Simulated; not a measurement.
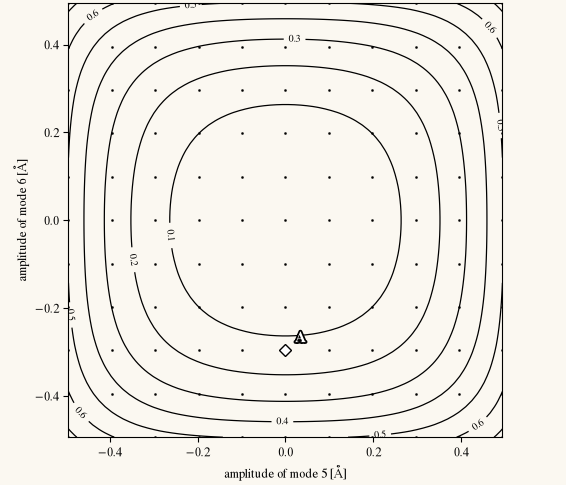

KI (Fm-3m, No. 225; 2 atoms in the cell). The energy is mapped over two normal modes frozen in (zone-centre modes of the 2-atom cell of this scan). Coordinates scanned: (1) amplitude of mode 5 (114 cm⁻¹), largest displacement; (2) amplitude of mode 6 (114 cm⁻¹), largest displacement. Nothing is relaxed (the cell and all other modes fixed). The scan uses an 11 × 11 grid; 21 points were computed and 100 follow by symmetry. Points are written as (first, second). Energies are in eV per cell, from the lowest grid point. These are results of an electronic-structure code, DFT LDA, scalar-relativistic, plane waves, PAW, not measurements. Settings: cutoff 420 eV, k-mesh 6×6×6, gaussian smearing 0.05 eV, no spin polarisation.

Drawn: contour lines labelled in eV, dots at the grid points, the point A. Between grid points the surface is interpolated.

**Is A at rest? If not, where is it pushed?**

A, at (0.000 Å, −0.296 Å), is not a stationary point. The computed force is nearly zero along the first coordinate and 1.1 eV for each Å towards larger values of the second coordinate.

Run time: the run behind this (2 atoms in its input) took 4.3 min (wall time) on one thread of Arm Neoverse N1. The command was `dft run input.yaml --threads 1 --pin off --max-ram 2048MiB --backend cpu --events-out ev --progress --plain --runs-dir out`. The host was shared with other jobs. The program was a development build.
